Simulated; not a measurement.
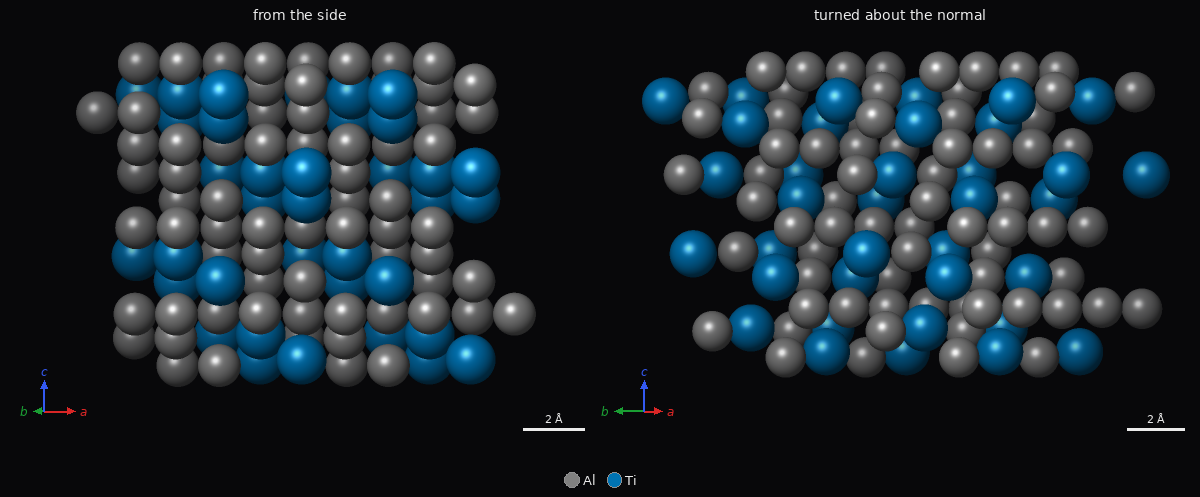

A spheres-only picture of a periodic slab, seen from the side and turned about the normal. The surface normal points up in side views; the vacuum is left out. 2×2 cells are drawn in the plane, with atoms at the edges repeated.

The cell holds 8 Ti, 16 Al. The slab was cut from bulk TiAl2 (Cmmm).

**Which elements lie outermost on each side?**

The top face ends in Al, the bottom face in Al and Ti. The faces differ, so the slab can carry a dipole.

**What is the slab's thickness, atom centre to atom centre?**

About 10 Å from the lowest to the highest atom.

**Give the sequence of planes from the top.**

Twelve planes: Al / TiAl / TiAl / Al / TiAl / TiAl / Al / TiAl / TiAl / Al / TiAl / TiAl.

**What facet is shown?**

(1 1 1).

All computed values are from DFT PBE, scalar-relativistic, plane waves, PAW. Settings: 420 eV cutoff, a 7×6×1 k-point grid, Gaussian smearing of 0.1 eV, no spin polarisation.

**Predict the work functions of both surfaces.**

4.14 eV at the top and 4.10 eV at the bottom.

The cell started as a structure based on an entry of the Crystallography Open Database, from which, or from its relaxed cell, a slab was cut. The atoms were relaxed in a fixed cell with the program, DFT PBE, scalar-relativistic, plane waves, PAW.

Time and hardware: the PBE relaxation behind this (24 atoms in its input) needed 4.2 min on 2 threads of Intel Xeon 6975P-C (Granite Rapids), with a peak memory of 2.3 GiB. Launch command: `dft run input.yaml --threads 2 --pin off --max-ram 5120MiB --backend cpu --events-out ev --progress --plain --runs-dir out`. The host was shared, and the program was a development build.
